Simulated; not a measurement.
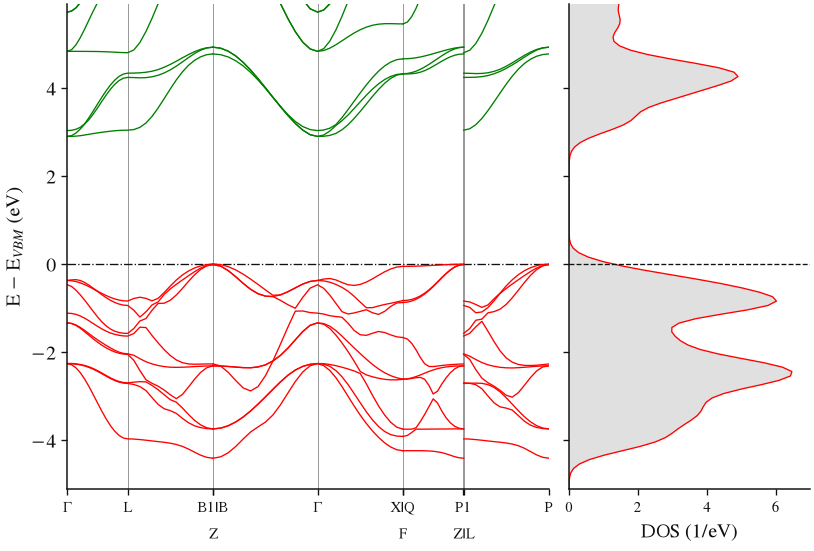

Band structure and density of states. Energies are counted from the top of the valence band. The DOS curve is built from the levels of the k mesh with Gaussians 0.55 eV wide, which also blur the band edges; ripples of that width can come from the mesh.

### Which of these calculations gave it?
A. BaTiO₃, space group R3m, 5 atoms in the primitive cell (a = 5.655 Å, c = 6.955 Å (hexagonal axes)); r2SCAN+U
B. zincblende GaP, space group F-43m (No. 216), 2 atoms in the primitive cell (cubic a = 5.451 Å); r2SCAN
C. CsCl-type TlCl, space group Pm-3m, 2 atoms in the cell, relaxed with r2SCAN+rVV10 (cubic a = 3.794 Å); PBE

A. A semiconductor. The gap along this path is 2.90 eV and indirect, from the valence-band top at B1 to the conduction-band bottom at Γ; the smallest direct gap is 3.24 eV, between Γ and X. At F the top valence band lies only 0.05 eV lower. The top valence level at B1 is a single band, not degenerate (spin aside). The next level lies only 0.01 eV lower. The top valence band spans 1.0 eV and the lowest conduction band 1.9 eV. A rhombohedral lattice: the path Γ–L–B1|B–Z–Γ–X|Q–F–P1–Z|L–P runs through the special points of its Brillouin zone.

r2SCAN, Ti d U = 1 eV, built-in PAW, no spin polarisation, no spin-orbit coupling, 7×7×7 k mesh, 500 eV cutoff.

The PAW data sets were made with another functional. In reduced coordinates of the cell that was run, L is (0.5, 0, 0), B1 is (0.5, 0.497, −0.497), B is (0.503, 0.5, 0.497), Z is (0.5, 0.5, 0.5), X is (0.499, 0, −0.499), Q is (0.501, 0.499, 0), F is (0.5, 0.5, 0), P1 is (0.501, 0.501, 0.497) and P is (0.503, 0.499, 0.499).

Wall-clock times: PBE band structure (2 atoms), 1.1 s on 2 threads of AMD EPYC 7R13 (Zen 3); r2SCAN band structure (2 atoms), 15 s on 2 threads of Intel Xeon at 2.5 GHz (Skylake/Cascade Lake); r2SCAN+U band structure (5 atoms), 18 s on 2 threads of AMD EPYC 7R43 (Zen 3). Launch command of the longest: `dft run input.yaml --threads 2 --pin off --max-ram 5632MiB --backend cpu --events-out ev --progress --plain --runs-dir out`. Each time covers all that its run computed. The hosts were shared, and the program was a development build.
